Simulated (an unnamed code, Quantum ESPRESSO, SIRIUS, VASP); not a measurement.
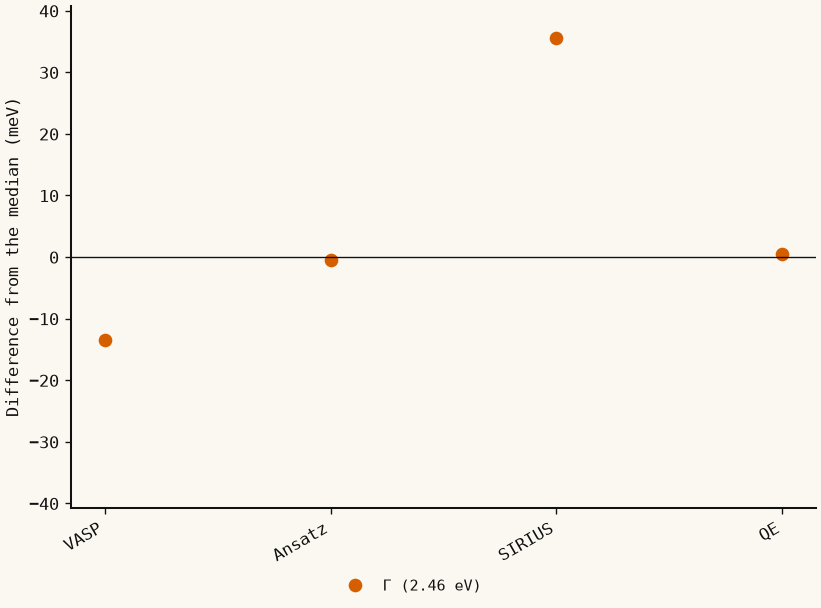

Direct gap at Γ, for Ga2O3, space group C2/m (No. 12), 10 atoms in the primitive cell; a = 6.29 Å, b = 6.29 Å, c = 5.80 Å, α = 103.41°, β = 103.41°, γ = 27.93°. Four programs ran PBE (no spin polarisation, no spin-orbit coupling) on the same cell and 9×9×5 k mesh. The plot shows each result less the median of the plane-wave runs, which the legend gives. The cell is at 10 GPa in the unnamed code.

**How well do the programs agree?**

The plane-wave programs (unnamed code, SIRIUS, Quantum ESPRESSO and VASP) agree within 50 meV at this point.

| program | kind | valence electrons | Γ (eV) |
| --- | --- | --- | --- |
| VASP | plane waves | 88 | 2.442 |
| unnamed code | plane waves | 88 | 2.455 |
| SIRIUS | plane waves | 88 | 2.491 |
| Quantum ESPRESSO | plane waves | 88 | 2.456 |

Settings. VASP PAW PBE potentials, release 64 (Ga_d, O), 520 eV cutoff, Fermi-Dirac smearing of 0.05 eV (VASP). Unnamed-code PAW, 420 eV cutoff, Fermi-Dirac smearing of 0.05 eV (unnamed code). PseudoDojo 0.4.1 PBE standard (scalar relativistic), 1152 eV cutoff, Fermi-Dirac smearing of 0.05 eV (SIRIUS 7.12.0). SSSP 1.3 efficiency PBE, 952 eV cutoff, Fermi-Dirac smearing of 0.05 eV (Quantum ESPRESSO).

LDA, GGA and most meta-GGA functionals understate gaps.

Run times:

- unnamed code: 5 s of wall time on 4 threads of an Intel Xeon 6975P-C (Granite Rapids), started by `dft run input.yaml --threads 4 --pin off --max-ram 11264MiB --backend cpu --events-out ev --progress --plain --runs-dir out`.

Each run was timed once on a shared host, so it is rough. A run may also have computed things that aren't shown. The unnamed code was a development build. Quantum ESPRESSO was version 7.5.
